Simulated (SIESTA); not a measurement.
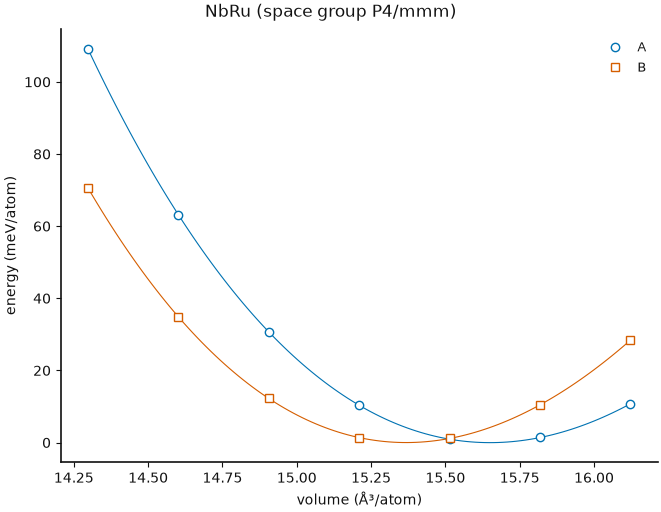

The picture above shows the energy against volume, with one curve for each functional, for NbRu (space group P4/mmm). The labels are replaced by letters. In alphabetical order the cases are: LDA; PBEsol.

Method: DFT in numerical atomic orbitals with pseudopotentials, no spin polarisation; energies at scaled volumes of the given cell, shape and fractions fixed, counted from the fit's minimum, third-order Birch-Murnaghan fit (SIESTA 5.4.2). All runs: no spin polarisation.

```
       setting                                                                     value
        k mesh                                                                     9×9×8
   occupations                                                               Fermi–Dirac
smearing width                                                                   0.05 eV
    potentials  PseudoDojo 0.4 standard, converted to PSML, two zetas on semicore shells
```

### Which letter stands for which functional?

A: PBEsol; B: LDA.

Limits of the calculation: mulliken charges of long orbitals; the atomic fractions, and in a volume scan the shape, are frozen while scaling, which makes layered, chain and framework solids too stiff.

Wall time of the runs with 2 atoms in the input: PBEsol single point (7 runs), 84 to 94 s each; LDA single point (7 runs), 1.9 to 2.1 min each; PBEsol equation of state, 10 min; LDA equation of state, 14 min. They ran on one thread of Arm Neoverse V1 or Intel Xeon 6975P-C (Granite Rapids). The times give a sense of scale, and aren't a controlled comparison. The hosts were shared, so the times are rough.
